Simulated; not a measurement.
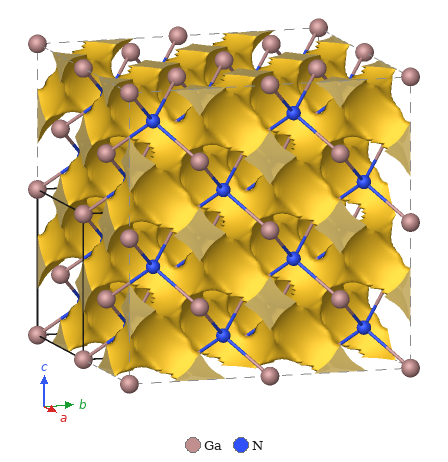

The yellow surface encloses the points that the centre of a probe sphere of radius 0.25 Å can occupy in GaN (F-43m), computed on a grid of about 0.12 Å (2×2×2 cells shown, view slightly off an axis; pale faces close the region where the box cuts it).

The atoms' radii are Shannon crystal radii (six-coordinate where tabulated): Ga 0.76 Å, N 1.32 Å.

Origin of the cell: coordinates from a relaxation with the program, DFT PBEsol, scalar-relativistic, plane waves, PAW.

```yaml
crystal:
  lattice:
    - [4.49823, 0.00000, 0.00000]
    - [0.00000, 4.49823, 0.00000]
    - [0.00000, 0.00000, 4.49823]
  atoms:
    - { symbol: Ga, position: [0.00000, 0.00000, 0.00000] }
    - { symbol: N, position: [0.25000, 0.25000, 0.25000] }
    - { symbol: Ga, position: [0.00000, 0.50000, 0.50000] }
    - { symbol: N, position: [0.25000, 0.75000, 0.75000] }
    - { symbol: Ga, position: [0.50000, 0.00000, 0.50000] }
    - { symbol: N, position: [0.75000, 0.25000, 0.75000] }
    - { symbol: Ga, position: [0.50000, 0.50000, 0.00000] }
    - { symbol: N, position: [0.75000, 0.75000, 0.25000] }
```

Do these regions connect?

Where they connect, they form a three-dimensional network.

What share of the cell can the probe's centre reach?

About 22 % of the volume (20 Å³ of 91.0 Å³).

Give the largest included and the largest free sphere.

The largest sphere that fits anywhere has a diameter of 1.86 Å; the largest that can travel through the crystal, about 1.0 Å.

How does the connectivity change as the probe shrinks?

Below a radius of about 0.52 Å the space forms a three-dimensional network. These are grid estimates, good to about 0.05 Å.

Run time: a run of the PBEsol cell relaxation behind this (2 atoms in its input) needed 3.1 s on 2 threads of Intel Xeon 6975P-C (Granite Rapids), with a peak memory of 0.34 GiB. Command: `dft run input.yaml --threads 2 --pin off --max-ram 5120MiB --backend cpu --events-out ev --progress --plain --runs-dir out`. The host was shared, and the program was a development build.
